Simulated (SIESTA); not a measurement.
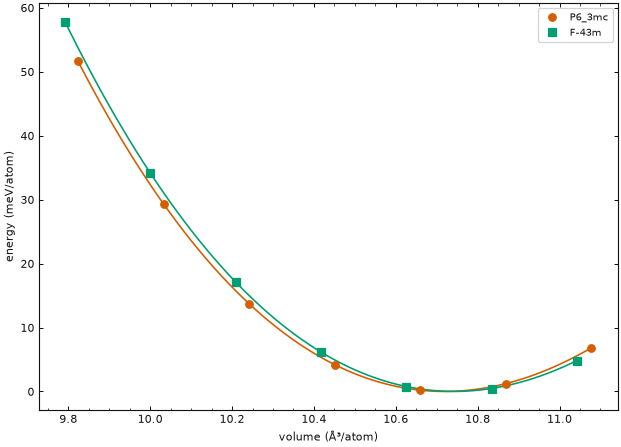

The picture above shows the energy against volume, with one curve for each structure, for AlN. Each energy curve has its own zero, so the curves don't rank the structures.

Computed with SIESTA 5.4.2: DFT in numerical atomic orbitals with pseudopotentials, no spin polarisation; energies at scaled volumes of the given cell, shape and fractions fixed, counted from the fit's minimum, third-order Birch-Murnaghan fit. Level: PBE.

- occupations: Fermi–Dirac
- smearing width: 0.05 eV
- potentials: PseudoDojo 0.4 standard, converted to PSML, two zetas on semicore shells

Settings that differ: P6_3mc: k mesh 10×10×6; F-43m: k mesh 10×10×10.

### Order the curves by fitted equilibrium volume, smallest first.

P6_3mc 10.719, F-43m 10.742 Å³/atom.

Limits of the calculation: mulliken charges mean little with such far-reaching orbitals; the atomic fractions, and in a volume scan the shape, are frozen while scaling, which makes layered, chain and framework solids too stiff.

Cost: of two timed runs behind this (PBE equation of state; inputs of 2 to 4 atoms), the shorter took 8.4 min of wall time and the longer 24 min, on one thread of Arm Neoverse V1 or Intel Xeon 6975P-C (Granite Rapids). The hosts were shared, so the times are rough.
